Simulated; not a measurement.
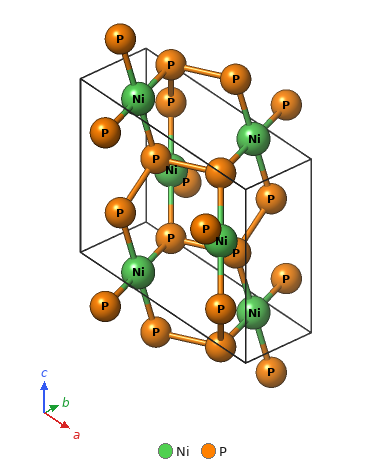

Crystal structure, ball-and-stick style, seen slightly off an axis. The parallelepiped is the conventional unit cell. Some neighbours outside the box are added. Cell: a = 6.50 Å, b = 5.61 Å, c = 5.63 Å, α = 90.00°, β = 119.41°, γ = 90.00°.

Origin of the cell: a structure as deposited in the Crystallography Open Database. Earlier steps of the study may have refined or changed the cell and positions. The program was used for an electronic-structure calculation on it.

Describe the crystal.

Answer. The stoichiometry is NiP2. Space group C2/c (No. 15), lattice base-centred monoclinic. The cell comprises 4 formula units: 4 Ni, 8 P. Each Ni atom is coordinated by four P in a square planar arrangement at about 2.2 Å. P is linked to two Ni and two P in a distorted tetrahedral arrangement (about 2.2 Å to Ni, 2.2 Å to P). The bonds build a three-dimensional framework.

Calculation details: DFT PBEsol, scalar-relativistic, plane waves, PAW; plane waves up to 420 eV, k-points about 0.16 Å⁻¹ apart, Gaussian smearing of 0.02 eV, no spin polarisation (a spin-restricted run, not always the ground state).

Classify it as metallic or gapped, with the value.

Answer. A semiconductor at this level, with a gap of 0.38 eV, indirect.

Predict the Bader charges.

Answer. Ni +0.11 e; P -0.05 e.

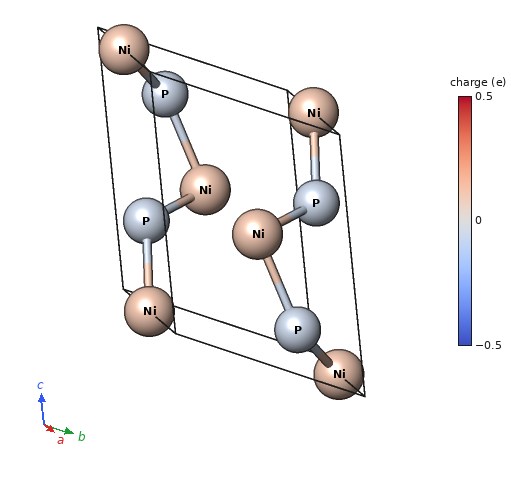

The atoms coloured by those charges. The run's cell of 6 atoms is drawn, so axes and origin can differ from the first picture.

Does this geometry sit at a stationary point of the energy?

Answer. No. The largest force is 0.13 eV/Å, on P. The pressure is -4.8 GPa, so the cell would contract.

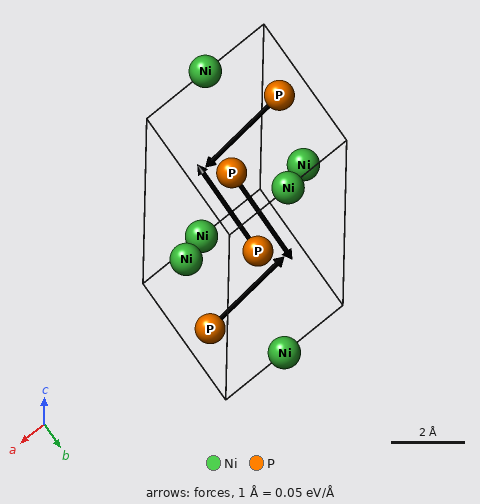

The forces as arrows. The run's cell of 6 atoms is drawn, so axes and origin can differ from the first picture.

Cost: the PBEsol single point behind this (6 atoms in its input) needed 2.3 min of wall time on one thread (processor not recorded). The command was `dft run input.yaml --threads 1 --pin off --max-ram 2560MiB --backend cpu --events-out ev --progress --plain --runs-dir out`. The program was a development build.
